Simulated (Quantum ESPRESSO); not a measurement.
# Energy of SnSeS along an even scaling of the cell

System: SnSeS (P3m1, 3 atoms in the cell).
Method: Kohn-Sham DFT of a periodic cell, LDA, GBRV 1.5 LDA, no spin polarisation (Quantum ESPRESSO 7.5).

The 7 runs differ only in the geometry, by an even scaling of the cell at fixed fractional positions. The structure derives from a Materials Project entry.

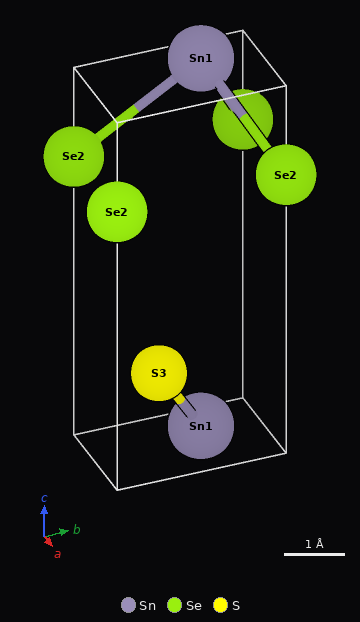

Figure 1. The structure of run 4 (ball-and-stick view of the cell of the calculation, seen slightly off an axis; atoms are numbered from 1 in the order of the input). An atom can appear more than once, as a periodic image.

### Input of run 4
```
&CONTROL
  calculation = 'scf'
  prefix = 'pwscf'
  outdir = './tmp'
  pseudo_dir = './pseudo'
  tstress = .true.
  disk_io = 'nowf'
/
&SYSTEM
  ibrav = 0
  nat = 3
  ntyp = 3
  ecutwfc = 68
  ecutrho = 544
  nbnd = 20
  occupations = 'smearing'
  smearing = 'fd'
  degauss = 0.00367493
/
&ELECTRONS
  conv_thr = 6d-10
  electron_maxstep = 120
  mixing_beta = 0.5
/
ATOMIC_SPECIES
Sn   118.7100 sn_lda_v1.4.uspp.F.UPF
Se    78.9710 se_lda_v1.uspp.F.UPF
S     32.0600 s_lda_v1.4.uspp.F.UPF
CELL_PARAMETERS angstrom
   3.7602027100    0.0000000000    0.0000000000
  -1.8801013550    3.2564310702    0.0000000000
   0.0000000000    0.0000000000    6.3640250100
ATOMIC_POSITIONS crystal
Sn     0.3333333333    0.6666666667    0.0076460600
Se     0.0000000000    0.0000000000    0.7577104000
S      0.6666666667    0.3333333333    0.2346445400
K_POINTS automatic
8 8 4 0 0 0
```

Command:
```bash
OMP_NUM_THREADS=1 mpirun -n 2 pw.x -nk 2 -in pw.in > pw.out
```

Run 5 differs from it as follows:
```diff
-   3.7602027100    0.0000000000    0.0000000000
-  -1.8801013550    3.2564310702    0.0000000000
-   0.0000000000    0.0000000000    6.3640250100
+   3.7851054404    0.0000000000    0.0000000000
+  -1.8925527202    3.2779974674    0.0000000000
+   0.0000000000    0.0000000000    6.4061720993
```

### Results, with one run withheld

| run | volume per atom (Å³) | free energy per atom, from the lowest run given (meV) | pressure (GPa) | gap on the mesh (eV) |
| --- | --- | --- | --- | --- |
| 1 | 24.417 | 4.46 | 2.12 | 0.95 |
| 2 | 24.936 | 0.00 | 0.45 | 0.91 |
| 3 | 25.456 | 0.66 | −1.04 | 0.87 |
| 4 | 25.975 | 5.87 | −2.35 | 0.84 |
| 5 | 26.495 | ? | ? | ? |
| 6 | 27.015 | 27.91 | −4.55 | 0.77 |
| 7 | 27.534 | 43.89 | −5.45 | 0.74 |

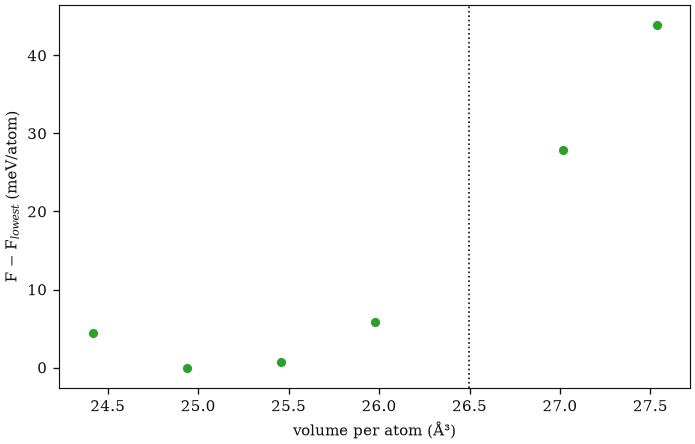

Figure 2. Free energy per atom of the runs given; the dotted line marks run 5.

Estimate the energy of run 5 from the others.

A cubic polynomial in V^(−2/3) (the Birch–Murnaghan form), fitted to the 6 runs given, misses them by at most 0.01 meV per atom. With x = V^(−2/3) − 0.11438 Å⁻², it reads F = 4.2321 − 4122.4 x + 9.2698e+05 x² + 3.1492e+06 x³ (meV per atom). At run 5 it gives 15.10 meV per atom, and the run itself gives 15.11. The slope of the fit gives a pressure −dF/dV of −3.42 GPa there, and the run prints −3.51 GPa. The two needn't agree exactly: the fit is approximate, and the printed stress is taken on a finite basis. The fit has its minimum at 25.123 Å³ per atom, where V d²F/dV² gives 73 GPa. Cell shape and fractional positions are held, so this is the stiffness under even scaling; the relaxed bulk modulus wasn't computed and can be far lower in a crystal of layers, chains or molecules like this one. The gap on the mesh goes, without turning, from 0.95 eV in run 1 to 0.74 eV in run 7; run 5 has 0.81 eV. These are gaps of this functional on this mesh, which can miss the band edges; they aren't the measured gap.

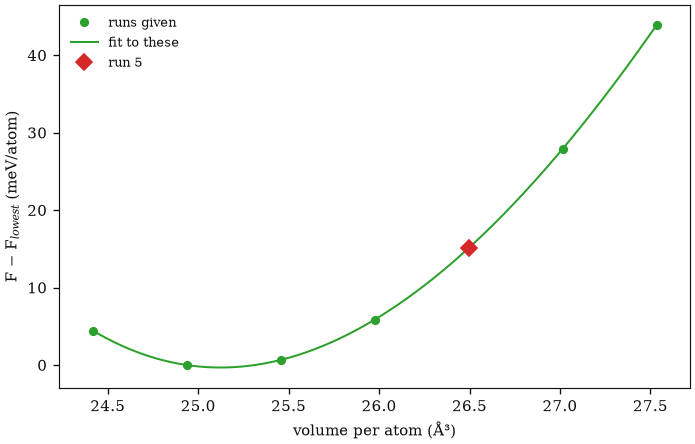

Figure 3. The fit and the withheld run.

### Some lines of the output (run 5)
```
[...]
     total energy              =    -226.23028166 Ry
     total energy              =    -226.25094056 Ry
     total energy              =    -226.25264712 Ry
     total energy              =    -226.25282407 Ry
     total energy              =    -226.25286684 Ry
     total energy              =    -226.25287316 Ry
     total energy              =    -226.25287609 Ry
     total energy              =    -226.25287619 Ry
     total energy              =    -226.25287626 Ry
     the Fermi energy is     5.6408 ev
!    total energy              =    -226.25287626 Ry
     The total energy is F=E-TS. E is the sum of the following terms:
     Computing stress (Cartesian axis) and pressure
          total   stress  (Ry/bohr**3)                   (kbar)     P=      -35.11
```

Run times: 7 timed runs behind this (LDA single point; inputs of 3 atoms) needed 41 to 52 s of wall time each (median 48 s), on 2 MPI ranks of Intel Xeon 6975P-C (Granite Rapids). The hosts were shared, so the times are rough.
